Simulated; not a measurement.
Given this structure:

```
Cs Cl
1.0
     7.07530    0.00000    0.00000
     0.00000    7.07530    0.00000
     0.00000    0.00000    7.07530
Cs Cl
4 4
Direct
  0.00000 0.00000 0.00000
  0.00000 0.50000 0.50000
  0.50000 0.00000 0.50000
  0.50000 0.50000 0.00000
  0.00000 0.50000 0.00000
  0.00000 0.00000 0.50000
  0.50000 0.50000 0.50000
  0.50000 0.00000 0.00000
```

### Characterise the structure given above.

The formula is CsCl. Space group Fm-3m (No. 225), lattice face-centred cubic. It belongs to the family called rock salt (NaCl type). It has 8 atoms to the cell (4 Cs, 4 Cl). The polyhedra are CsCl6 octahedra; they share corners and edges. About every Cs there are six Cl in an octahedral arrangement at 3.54 Å. Cl bonds to six Cs in an octahedral arrangement at 3.54 Å. The bonds build a three-dimensional framework.

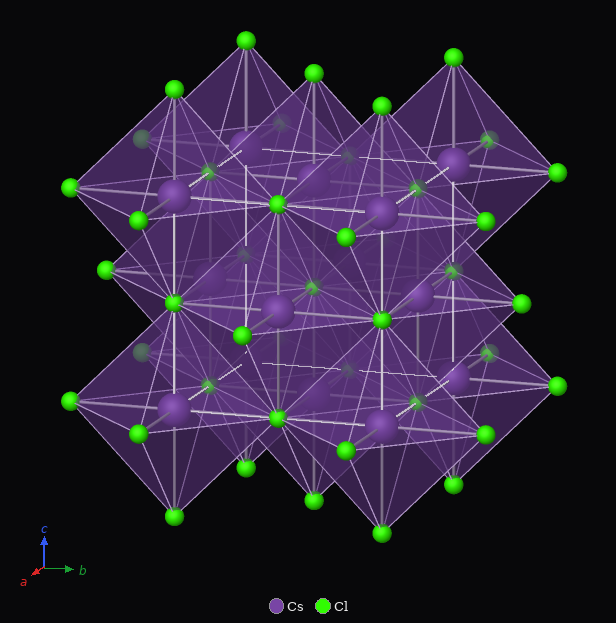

The image is a polyhedral drawing of a crystal, viewed slightly off an axis. The lines enclose the conventional unit cell; boundary atoms appear with their images. Some atoms of the next cells are drawn as well.

The initial geometry was a structure based on an entry of the Crystallography Open Database. Earlier steps of the study may have refined or changed the cell and positions. A calculation with the program used it as input.

The PBE single point behind this (4 atoms in its input) took 1.5 s of wall time on 4 threads of Arm Neoverse V2, with a peak memory of 0.48 GiB. Launch command: `dft run input.yaml --threads 4 --pin off --max-ram 9216MiB --backend cpu --events-out ev --progress --plain --runs-dir out`. The host was shared with other jobs. The program was a development build.
